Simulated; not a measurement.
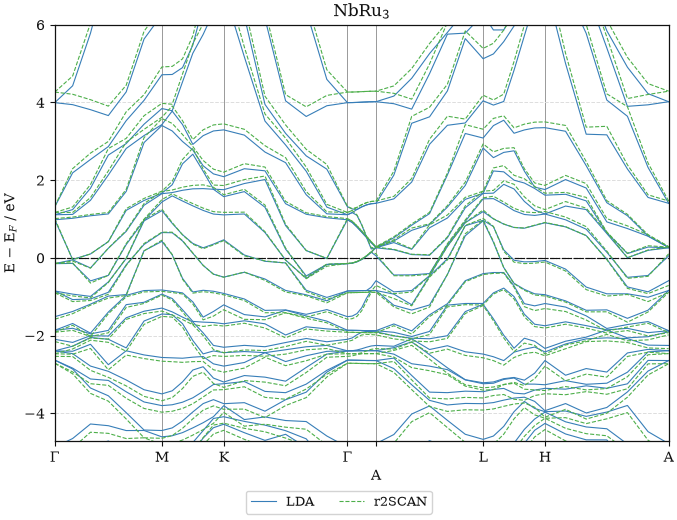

Band structures of NbRu₃, space group P-6m2 (No. 187), 4 atoms in the cell (a = 2.775 Å, c = 9.013 Å (hexagonal axes)), by two methods on the same cell. Each is counted from its own Fermi level.

Question: What changes from one method to the other?

Answer: Both give a metal. Levels within 1 eV of the Fermi level in either run differ by 0.03 eV on average and by 0.12 eV at most (at A). Filled levels 1 to 5 eV under it lie 0.11 eV higher on average in LDA than in r2SCAN.

Settings. LDA: all-electron LAPW, no spin polarisation, no spin-orbit coupling, 11×11×3 k mesh, Fermi-Dirac smearing of 0.05 eV. r2SCAN: all-electron LAPW, no spin polarisation, no spin-orbit coupling, 11×11×3 k mesh, Fermi-Dirac smearing of 0.05 eV.

Bands are joined in order of energy. The cell is at −8 GPa in r2SCAN and −17 GPa in LDA. The cell comes from a database of computed structures, and whether it is the stable form of this composition wasn't checked.

Wall times with 4 atoms in the input: LDA band structure, 52 s; r2SCAN band structure, 60 s. They ran on 2 threads of Arm Neoverse V2. The times give a sense of scale, and aren't a controlled comparison. The hosts were shared, so the times are rough. The program was a development build.
